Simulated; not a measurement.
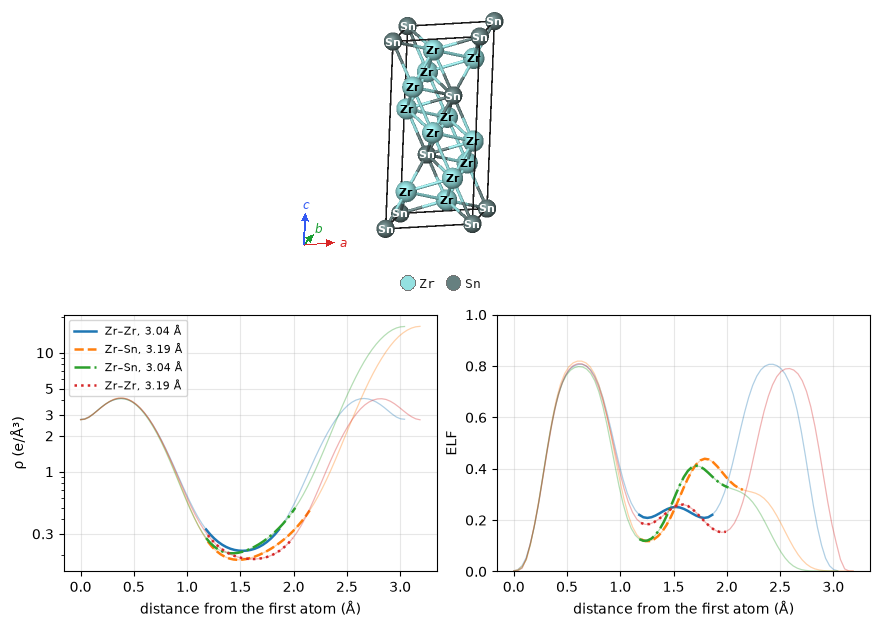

The picture shows: Zr$_{3}$Sn. Valence charge density (pseudo) and electron localisation function along straight lines between neighbouring atoms. Thin, pale parts lie inside the atomic spheres. The structure is drawn too.

Space group I4/mmm; a structure from a database of computed crystals, not necessarily the ambient phase.

Level of theory: DFT PBEsol, scalar-relativistic, plane waves, PAW.

In a PAW calculation such maps are meaningful between the atoms, not at the nuclei.

> Compare the contacts.

Zr–Zr (3.04 Å): ρ is about 0.22 e/Å³ halfway; the ELF is about 0.25 at the midpoint: no shared electron pair shows on this line.
Zr–Sn (3.19 Å): ρ is about 0.19 e/Å³ halfway; the ELF is about 0.30 at the midpoint.
Zr–Sn (3.04 Å): the density is about 0.21 e/Å³ at the midpoint; the ELF is about 0.30 at the midpoint.
Zr–Zr (3.19 Å): ρ at the midpoint is about 0.18 e/Å³; the ELF is about 0.25 at the midpoint (no shared electron pair shows on this line).

Timing: the PBEsol single point behind this (12 atoms in its input) took 5.8 min of wall time on 2 threads of Arm Neoverse N1, with a peak memory of 3 GiB. The host was shared, and the program was a development build.
